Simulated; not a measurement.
**Ta2Si: density, localisation and related maps**

Input file:

```
crystal:
  lattice:
    - [-3.0463566574, 3.0463566574, 2.504751879]
    - [3.0463566574, -3.0463566574, 2.504751879]
    - [3.0463566574, 3.0463566574, -2.504751879]
  atoms:
    - { symbol: Ta, position: [0.6629488272, 0.8370511728, 0.5] }
    - { symbol: Ta, position: [0.8370511728, 0.3370511728, 0.1741023456] }
    - { symbol: Ta, position: [0.3370511728, 0.1629488272, 0.5] }
    - { symbol: Ta, position: [0.1629488272, 0.6629488272, 0.8258976544] }
    - { symbol: Si, position: [0.25, 0.25, 0.0] }
    - { symbol: Si, position: [0.75, 0.75, 0.0] }
basis:
  ecutwfc: 420
kpoints:
  mp_grid: { grid: [10, 10, 10] }
hamiltonian:
  xc: lda
scf:
  occupations: { method: gaussian, width: 0.15 }
output:
  forces: true
  stress: true
  eigenvalues: true
  write_density: true
  write_potential: true
  elf: true
  volumetric_format: npy
```

Run with:

```sh
dft run input.yaml --threads 2 --pin off --max-ram 5120MiB --backend cpu --events-out ev --progress --plain --runs-dir out
```

Below, planes, directions and counts refer to the conventional cell (a = 6.09 Å, b = 6.09 Å, c = 5.01 Å, α = 90.00°, β = 90.00°, γ = 90.00°).

Space group I4/mcm; a structure from a database of computed crystals, not necessarily the ambient phase.

Level of theory: DFT LDA, scalar-relativistic, plane waves, PAW.

Core electrons are frozen (PAW), and the valence fields are smoothed inside the atomic spheres.

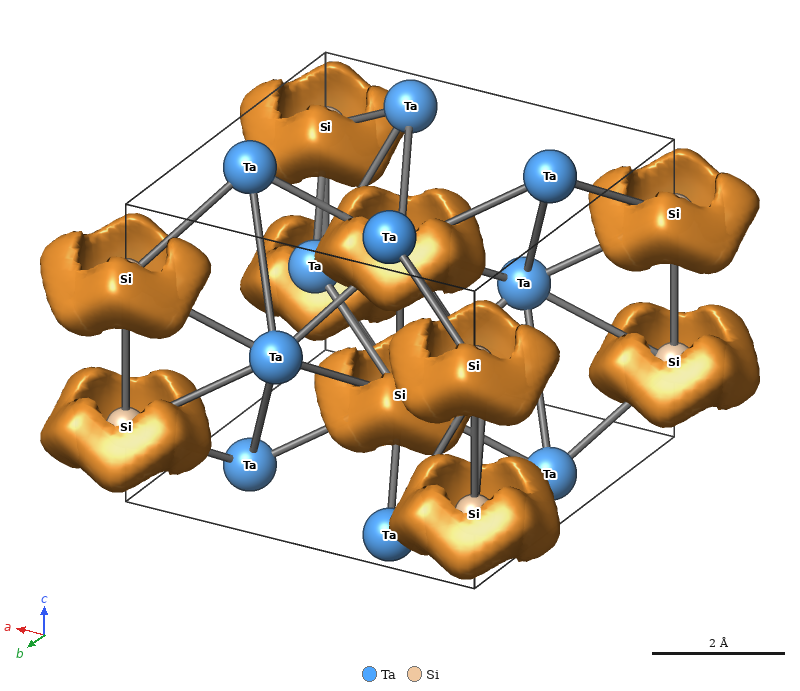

Figure 1. Isosurface of the electron localisation function at 0.65 (orange), seen at an oblique angle. Core shells and regions of very low density are left out. Sticks mark near contacts.

### Where are the electrons localised?

At this value the surface marks out four regions wrapped around Si (the valence shell of each), counted in one cell of 12 atoms. Regions shared between cells count once. Profiles from the grid: Si–Si (2.50 Å): the ELF peaks at about 0.65 between the atoms. Ta–Si (2.60 Å): the ELF peaks at about 0.65 in the valence shell of Si, 0.9 Å from its nucleus, and is about 0.30 at the midpoint.

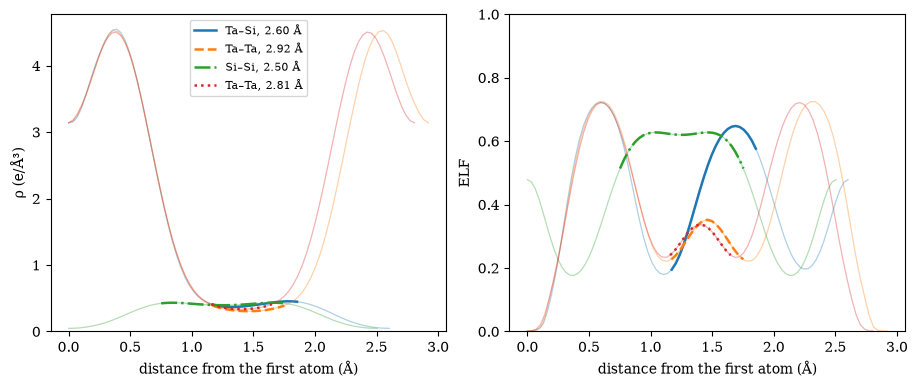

Figure 2. Valence charge density (pseudo) and electron localisation function along straight lines between neighbouring atoms. Thin, pale parts lie inside the atomic spheres.

### Compare the contacts.

Ta–Si (2.60 Å): ρ is about 0.37 e/Å³ halfway; the ELF peaks at about 0.65 in the valence shell of Si, 0.9 Å from its nucleus, and is about 0.30 at the midpoint.
Ta–Ta (2.92 Å): ρ is about 0.31 e/Å³ halfway; the ELF is about 0.35 at the midpoint.
Si–Si (2.50 Å): ρ is about 0.4 e/Å³ halfway; the ELF peaks at about 0.65 between the atoms.
Ta–Ta (2.81 Å): ρ at the midpoint is about 0.34 e/Å³; the ELF is about 0.35 at the midpoint.

### Does the calculation make it a metal, or give it a gap?

It has no gap at the Fermi level at this level of theory.

Cost: the LDA single point behind this (6 atoms in its input) took 41 s of wall time on 2 threads of AMD EPYC (Zen 3), with a peak memory of 0.54 GiB. The host was shared with other jobs. The program was a development build.
